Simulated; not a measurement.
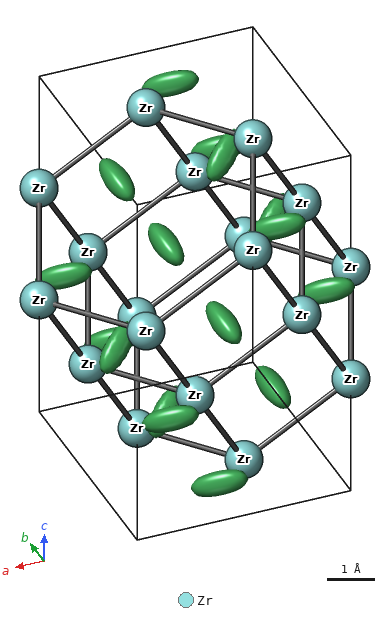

*Zr. Isosurface of the ELF at 0.65 (green), seen at an oblique angle. Core shells and regions of very low density are left out. Sticks mark near contacts.*

Space group P6/mmm; a cell that goes back to a database of computed crystals (as listed there, or changed since), not necessarily the ambient phase.

These are results of DFT LDA, scalar-relativistic, plane waves, PAW, not measurements.

In a PAW calculation such maps are meaningful between the atoms, not at the nuclei.

Q: Identify the bonds, lone pairs and shells in this picture.

A: The ELF exceeds this value in twelve pockets between the atoms, centred on no nucleus (multi-centre or interstitial), counted in one cell of 8 atoms. Regions shared between cells count once. There are no localised bonds or lone pairs at this value.

Values along some short contacts:
Zr–Zr (2.71 Å): the ELF is about 0.25 at the midpoint: no localised pair shows between them. Zr–Zr (2.86 Å): the ELF is about 0.20 at the midpoint (no shared electron pair shows on this line).

The LDA cell relaxation behind this (8 atoms in its input) took 2.6 min on one thread of virtual AMD Turin (Zen 5), with a peak memory of 0.96 GiB. Launch command: `dft run input.yaml --threads 1 --pin off --max-ram 2560MiB --backend cpu --events-out ev --progress --plain --runs-dir out`. The host was shared with other jobs. The program was a development build.
